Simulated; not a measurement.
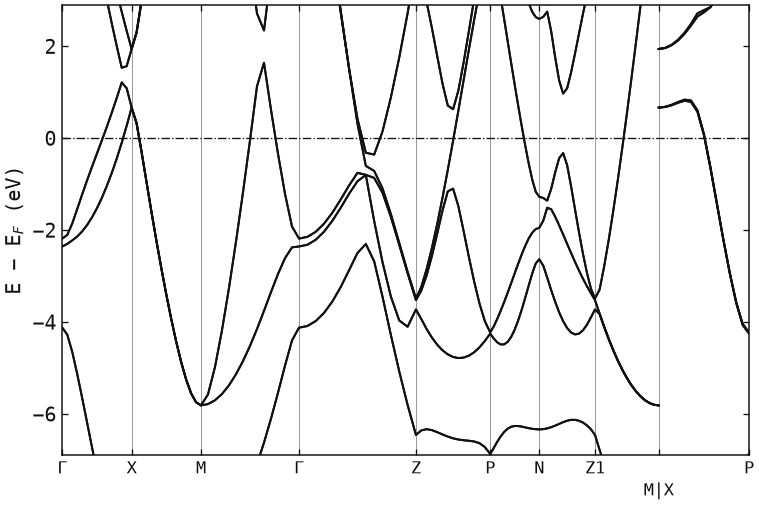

Band structure. Energies are counted from the Fermi level.

Which system does the plot belong to?
A. CaCN₂, space group R-3m, 4 atoms in the primitive cell, relaxed with r2SCAN+rVV10 (a = 3.660 Å, c = 14.795 Å (hexagonal axes)); PBE
B. Ge, space group I4_1/amd, 2 atoms in the primitive cell (a = 5.149 Å, c = 2.795 Å (tetragonal axes)); LDA+SOC
C. GdPd₃, space group Pm-3m, 4 atoms in the cell (cubic a = 4.080 Å); LDA

B. A metal: 8 spinor bands cross the Fermi level along this path (the two partners of a degenerate pair count as two). Bands cross the Fermi level on Γ–X, X–M, M–Γ, Γ–Z, Z–P, P–N, Z1–M and X–P, and not on N–Z1. A body-centred tetragonal lattice: the path Γ–X–M–Γ–Z–P–N–Z1–M|X–P runs through the special points of its Brillouin zone.

LDA, built-in PAW, spin-orbit coupling, no magnetisation, 8×8×8 k mesh, 420 eV cutoff, Gaussian smearing of 0.1 eV.

The PAW data sets were made with another functional. The k mesh is thin for a metal, so its Fermi level is uncertain by some hundredths of an eV. This isn't the form of Ge at room conditions, which is diamond. In reduced coordinates of the cell that was run, X is (0, 0, 0.5), M is (−0.5, 0.5, 0.5), Z is (0.324, 0.324, −0.324), P is (0.25, 0.25, 0.25), N is (0, 0.5, 0) and Z1 is (−0.324, 0.676, 0.324).

Wall-clock times: PBE band structure (4 atoms), 3.2 s on 2 threads of Arm Neoverse V1; LDA band structure with spin-orbit coupling (2 atoms), 46 s on 2 threads of Intel Xeon at 2.5 GHz (Skylake/Cascade Lake); LDA band structure (4 atoms), 57 s on 2 threads of AMD EPYC (Zen 3). The times give a sense of scale, and aren't a controlled comparison. The hosts were shared, so the times are rough. The program was a development build.
